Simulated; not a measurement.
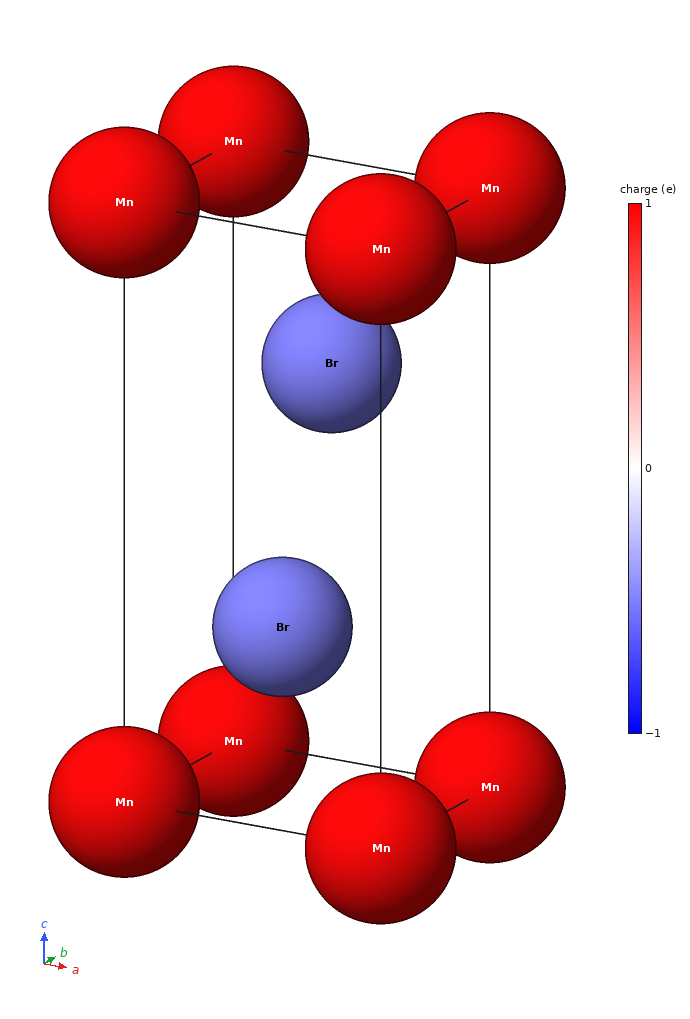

Structure drawing (spheres-only), viewed slightly off an axis. The lines enclose the simulation cell; boundary atoms appear with their images. The atoms of this MnBr₂ cell are coloured by their Bader charge.

Computational set-up: unnamed code, DFT, PAW plane waves, PBE, plane-wave cutoff 420 eV, 10×10×6 k-mesh, cold smearing of 0.13 eV, no spin polarisation (a spin-restricted run, not always the ground state).

Question: Describe the charge distribution among the elements.

Answer: Most positive: Mn; most negative: Br. Charges: about Mn +1.0 e; Br -0.5 e.

Provenance: a structure as deposited in the Crystallography Open Database, scaled to 97.7 % of the listed volume; not relaxed. A calculation with the program used it as input.

At this level of theory the cell isn't at rest (stretched, at -8 GPa and force components up to 1.5 eV/Å), so its distances can differ from those at equilibrium, the more so the softer the solid.

The run behind this (3 atoms in its input) took 29 s on one thread (processor not recorded). The program was a development build.
